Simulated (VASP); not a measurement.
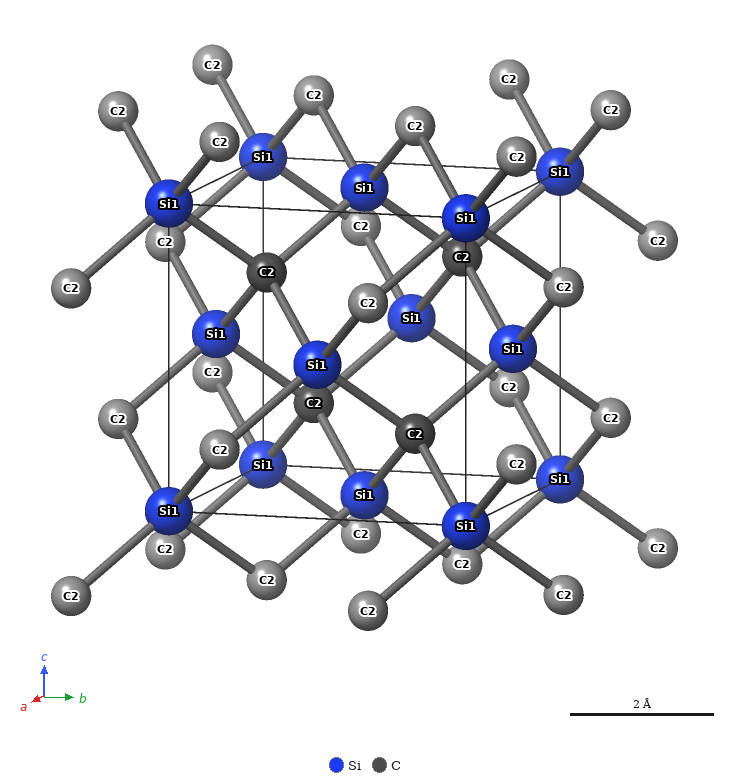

Fig. 1: The structure as given in the input (ball-and-stick view of the cell 4 times as large as that of the calculation, set on its symmetry axes, seen slightly off an axis; neighbours outside the cell are drawn fainter; atoms are numbered from 1 in the order of the input).

# What a change does: single-point calculation on SiC

System: SiC (F-43m, 2 atoms in the cell).
Method of run A: Kohn-Sham DFT of a periodic cell, PBE, VASP PAW PBE potentials, recommended, no spin polarisation (VASP 6.6.1).

The structure derives from an entry of the Crystallography Open Database. 

**INCAR, run A**
```
SYSTEM = SiC
PREC = Accurate
ENCUT = 520
EDIFF = 1E-6
ISMEAR = 0
SIGMA = 0.02
LREAL = .FALSE.
LASPH = .TRUE.
NELM = 100
ALGO = Fast
ISIF = 2
LWAVE = .FALSE.
LCHARG = .FALSE.
GGA = PE
```

**KPOINTS, run A**
```
Automatic mesh
0
G
  10 10 10
  0 0 0
```

**POSCAR, run A**
```
SiC
1.0
    0.0000000000      2.1790000000      2.1790000000
    2.1790000000      0.0000000000      2.1790000000
    2.1790000000      2.1790000000      0.0000000000
Si C
1 1
Direct
    0.0000000000      0.0000000000      0.0000000000
    0.7500000000      0.7500000000      0.7500000000
```

Launched with:
```bash
cat potpaw_PBE.64/Si/POTCAR potpaw_PBE.64/C/POTCAR > POTCAR
mpirun -np 1 vasp_std > vasp.out
```

Hardware: 1 thread of Intel Xeon @ 2.90GHz (Ice Lake), 360 GiB of memory available, shared host.

**OSZICAR and lines of OUTCAR (run A)**
```
N       E                     dE             d eps       ncg     rms          rms(c)
DAV:   1     0.496025683618E+01    0.49603E+01   -0.39716E+03   776   0.823E+02
DAV:   2    -0.165109457085E+02   -0.21471E+02   -0.20167E+02  1072   0.108E+02
DAV:   3    -0.169114048502E+02   -0.40046E+00   -0.40046E+00   856   0.184E+01
DAV:   4    -0.169127065609E+02   -0.13017E-02   -0.13017E-02  1184   0.114E+00
DAV:   5    -0.169127069037E+02   -0.34275E-06   -0.34333E-06   888   0.171E-02    0.881E+00
RMM:   6    -0.150970703237E+02    0.18156E+01   -0.28301E+00   773   0.115E+01    0.372E+00
RMM:   7    -0.150707883060E+02    0.26282E-01   -0.67576E-01   811   0.638E+00    0.188E+00
RMM:   8    -0.150700245752E+02    0.76373E-03   -0.98925E-02   782   0.273E+00    0.605E-01
RMM:   9    -0.150576199006E+02    0.12405E-01   -0.13858E-02   876   0.920E-01    0.149E-01
RMM:  10    -0.150579073771E+02   -0.28748E-03   -0.60165E-03   898   0.589E-01    0.988E-02
RMM:  11    -0.150577391432E+02    0.16823E-03   -0.95289E-04   806   0.258E-01    0.214E-02
RMM:  12    -0.150577183669E+02    0.20776E-04   -0.49483E-05   877   0.745E-02    0.927E-03
RMM:  13    -0.150577205040E+02   -0.21372E-05   -0.16600E-05   892   0.347E-02    0.795E-03
RMM:  14    -0.150577197359E+02    0.76819E-06   -0.61224E-06   832   0.185E-02
   1 F= -.15057720E+02 E0= -.15057720E+02  d E =-.909655E-28
[... from OUTCAR:]
  free energy    TOTEN  =       -15.05771974 eV
  energy without entropy =      -15.05771974  energy(sigma->0) =      -15.05771974
 E-fermi :   8.2538     XC(G=0): -11.3562     alpha+bet :-16.4348
  free  energy   TOTEN  =       -15.0577197359 eV
  energy  without entropy=      -15.0577197359  energy(sigma->0) =      -15.05771974
```

For run B the input was changed thus:
```diff
-EDIFF = 1E-6
+EDIFF = 1E-7
-SIGMA = 0.02
+SIGMA = 0.028000000000000004
-NELM = 100
+NELM = 60
-LCHARG = .FALSE.
+LCHARG = .TRUE.
+LELF = .TRUE.
+LVHAR = .TRUE.
-Automatic mesh
+regular mesh
```

Predict how the results change.

The energy doesn't change within 0.01 meV per atom. The SCF takes 17 iterations against 14.

**OSZICAR and lines of OUTCAR (run B)**
```
N       E                     dE             d eps       ncg     rms          rms(c)
DAV:   1     0.496020460073E+01    0.49602E+01   -0.39716E+03   776   0.823E+02
DAV:   2    -0.165109457085E+02   -0.21471E+02   -0.20166E+02  1072   0.108E+02
DAV:   3    -0.169114048501E+02   -0.40046E+00   -0.40046E+00   856   0.184E+01
DAV:   4    -0.169127065604E+02   -0.13017E-02   -0.13017E-02  1184   0.114E+00
DAV:   5    -0.169127069037E+02   -0.34333E-06   -0.34333E-06   888   0.171E-02    0.881E+00
RMM:   6    -0.150970703237E+02    0.18156E+01   -0.28301E+00   773   0.115E+01    0.372E+00
RMM:   7    -0.150707883061E+02    0.26282E-01   -0.67576E-01   811   0.638E+00    0.188E+00
RMM:   8    -0.150700245752E+02    0.76373E-03   -0.98925E-02   782   0.273E+00    0.605E-01
RMM:   9    -0.150576199006E+02    0.12405E-01   -0.13858E-02   876   0.920E-01    0.149E-01
RMM:  10    -0.150579073771E+02   -0.28748E-03   -0.60165E-03   898   0.589E-01    0.988E-02
RMM:  11    -0.150577391432E+02    0.16823E-03   -0.95289E-04   806   0.258E-01    0.214E-02
RMM:  12    -0.150577183669E+02    0.20776E-04   -0.49483E-05   877   0.745E-02    0.927E-03
RMM:  13    -0.150577205041E+02   -0.21372E-05   -0.16600E-05   894   0.347E-02    0.795E-03
RMM:  14    -0.150577197356E+02    0.76843E-06   -0.61205E-06   842   0.185E-02    0.211E-03
RMM:  15    -0.150577195421E+02    0.19353E-06   -0.24486E-07   785   0.545E-03    0.133E-03
RMM:  16    -0.150577194403E+02    0.10180E-06   -0.60515E-08   601   0.199E-03    0.246E-04
RMM:  17    -0.150577194514E+02   -0.11139E-07   -0.58337E-09   429   0.749E-04
   1 F= -.15057719E+02 E0= -.15057719E+02  d E =-.427523E-16
[... from OUTCAR:]
  free energy    TOTEN  =       -15.05771945 eV
  energy without entropy =      -15.05771945  energy(sigma->0) =      -15.05771945
 E-fermi :   8.2544     XC(G=0): -11.3562     alpha+bet :-16.4348
  free  energy   TOTEN  =       -15.0577194514 eV
  energy  without entropy=      -15.0577194514  energy(sigma->0) =      -15.05771945
```

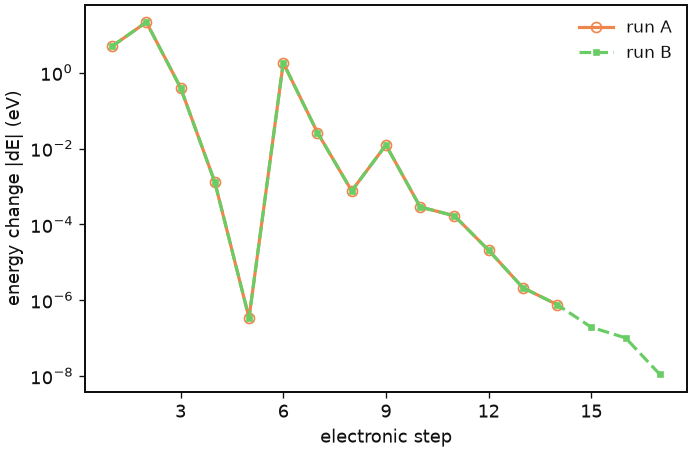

Fig. 2: Convergence of the two runs: energy change |dE| against the electronic step. Run A takes 14 steps in all, and run B takes 17.

**The two runs side by side**

| quantity | run A | run B |
| --- | --- | --- |
| outcome | converged | converged |
| free energy per atom (eV) | −7.5289 | −7.5289 |
| gap on the mesh (eV) | 1.36 | 1.36 |
| pressure (GPa) | 3.21 | 3.21 |
| largest force (eV/Å) | 0.000 | 0.000 |
| SCF iterations | 14 | 17 |
| irreducible k-points | 47 | 47 |
| plane waves at Γ | 568 | 568 |

Of two timed runs behind this (PBE single point; inputs of 2 atoms), the shorter took 6.5 s of wall time and the longer 9.5 s, on one MPI rank of Intel Xeon Platinum 8375C (Ice Lake) or Intel Xeon Platinum 8488C (Sapphire Rapids). The machines were shared with other jobs.
